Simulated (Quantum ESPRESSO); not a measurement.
**WS2: projected density-of-states run (part 3 of 3)**

The same run, continued: WS2 (P1, 3 atoms in the cell); Kohn-Sham DFT of a periodic cell, BLYP with D3, GBRV 1.5 PBE, no spin polarisation (Quantum ESPRESSO 7.5); cutoff 612.26 eV, 8×8×2 k-mesh, cold smearing of 0.2 eV. The structure derives from a Materials Project entry.

Geometry of the input (Å; fractional positions):
```
3.1835  0.0000  0.0000
-1.5918  2.7570  0.0000
0.0000  0.0000  16.9506
W  0.2606  0.6642  0.9856
S  0.7030  0.3346  0.9152
S  0.7030  0.3346  0.0992
```

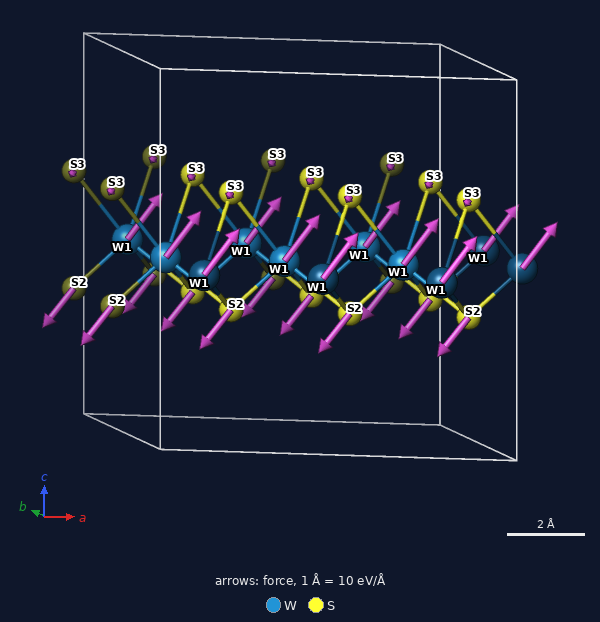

Forces on the atoms as pink arrows (ball-and-stick view of the 3 × 2 repeat of the cell, with the vacuum cut short, seen slightly off an axis; neighbours outside the cell are drawn fainter; atoms are numbered from 1 in the order of the input). The largest act on W1 (15.56 eV/Å); S2 (13.49 eV/Å). The geometry is not a stationary point of this energy.

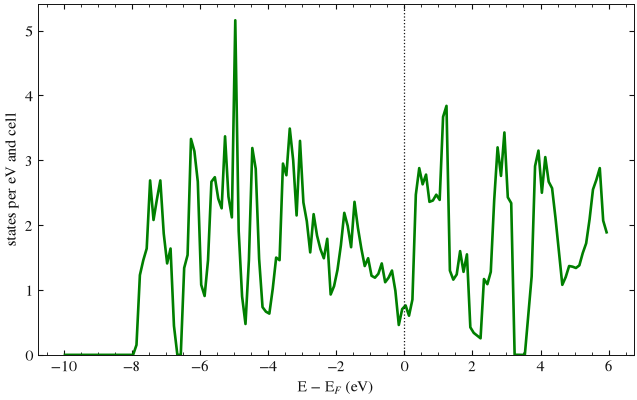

Density of states from the levels on the mesh of the run, whose fine structure reflects that mesh, with energies from the Fermi level of the run. At the top of the window the curve may fall because the computed bands end.

Results in brief

| quantity | value |
| --- | --- |
| outcome | converged |
| space group (tolerance 0.01 Å) | P1 (1) |
| electrons treated | 26 |
| free energy | −2814.1091 eV |
| Fermi energy | 1.560 eV |
| gap on the k-point mesh | none (metallic) |
| pressure | 10.49 GPa |
| largest force (length of the vector) | 15.564 eV/Å |
| wall time | 2.9 min |
| peak memory | 0.89 GiB |

Further notes kept with the run: potentials made for another functional. Notes on the run: negative rho. Points of doubt noted for this run: potentials made for another functional. Spin–orbit coupling is left out, which matters for W. The cell is under a pressure of 10.5 GPa at this level, so it is not at its volume of zero pressure.

Hardware: one thread of AMD EPYC 9R45 (Zen 5). The host was shared with other jobs.
